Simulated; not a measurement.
## Electronic structure of WSe2 in real space

Input file:

```
crystal:
  lattice:
    - [-3.2070427331, 0.0, 0.0]
    - [-1.6035213665, -2.7773804779, 0.0]
    - [-0.2672535611, -0.4628967463, 13.4928484138]
  atoms:
    - { symbol: W, position: [0.0, -0.125, 0.75] }
    - { symbol: W, position: [0.0, -0.0416666667, 0.25] }
    - { symbol: Se, position: [0.3333333333, 0.1876651068, 0.8740093592] }
    - { symbol: Se, position: [0.3333333333, 0.2709984401, 0.3740093592] }
    - { symbol: Se, position: [0.3333333333, 0.3123348932, 0.1259906408] }
    - { symbol: Se, position: [0.3333333333, 0.2290015599, 0.6259906408] }
basis:
  ecutwfc: 420
kpoints:
  mp_grid: { grid: [10, 10, 2] }
hamiltonian:
  xc: lda
  pseudopotentials: { kind: paw, paw: { folder: soft_1 } }
  dispersion: d3bj
scf:
  occupations: { method: gaussian, width: 0.05 }
output:
  forces: true
  stress: true
  eigenvalues: true
  write_density: true
  write_potential: true
  elf: true
  volumetric_format: npy
```

Command:

```sh
dft run input.yaml --threads 2 --pin off --max-ram 4096MiB --backend cpu --events-out ev --progress --plain --runs-dir out
```

Below, planes, directions and counts refer to the conventional cell (a = 3.21 Å, b = 5.55 Å, c = 13.50 Å, α = 90.00°, β = 92.27°, γ = 90.00°).

Space group C2; a point of a scan over the structure, not its minimum; a cell that goes back to a database of computed crystals (as listed there, or changed since), not necessarily the ambient phase; PAW files of the earlier set (soft_1).

All numbers below come from an electronic-structure code, DFT LDA+D3(BJ), scalar-relativistic, plane waves, PAW.

In a PAW calculation such maps are meaningful between the atoms, not at the nuclei.

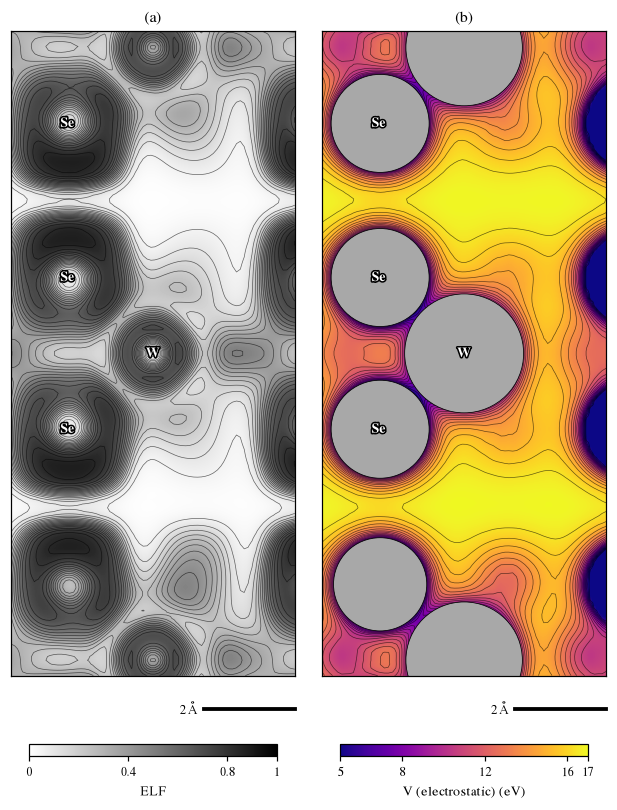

Figure 1. (a) ELF; (b) electrostatic potential energy of an electron on the (100) plane of the conventional cell. Grey discs cover the atomic cores in the potential map.

### What do the fields say about this system?

Atoms in the plane: W and Se.
Atoms just off the plane (W, 0.3 Å away and Se, 0.3 Å away) can leave unmarked features too.
W–Se (2.50 Å): the ELF is about 0.50 at the midpoint.
The features right at W lie inside the PAW spheres, where the map follows smoothed inner orbitals and isn't to be read closely.
Outside the cores the potential energy rises away from the atoms and is highest about 2.4 Å from the nearest atoms; its zero is arbitrary.

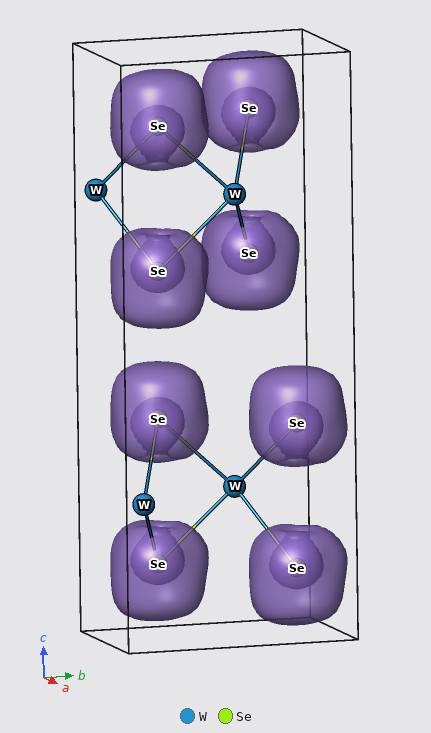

Figure 2. Isosurface of the ELF at 0.65 (purple), seen slightly off an axis. Core shells and regions of very low density are left out. Sticks mark near contacts.

### Describe the localisation domains.

The ELF exceeds this value in eight regions wrapped around Se (the valence shell of each), counted in one cell of 12 atoms. Regions shared between cells count once.

### Does the calculation make it a metal, or give it a gap?

It is gapped, with a Kohn–Sham gap of 1.1 eV on the k-point mesh, an upper bound to the gap of this method.

Cost: the LDA+D3(BJ) single point behind this (6 atoms in its input) took 51 s on 2 threads of Arm Neoverse N1, with a peak memory of 0.56 GiB. The host was shared with other jobs. The program was a development build.
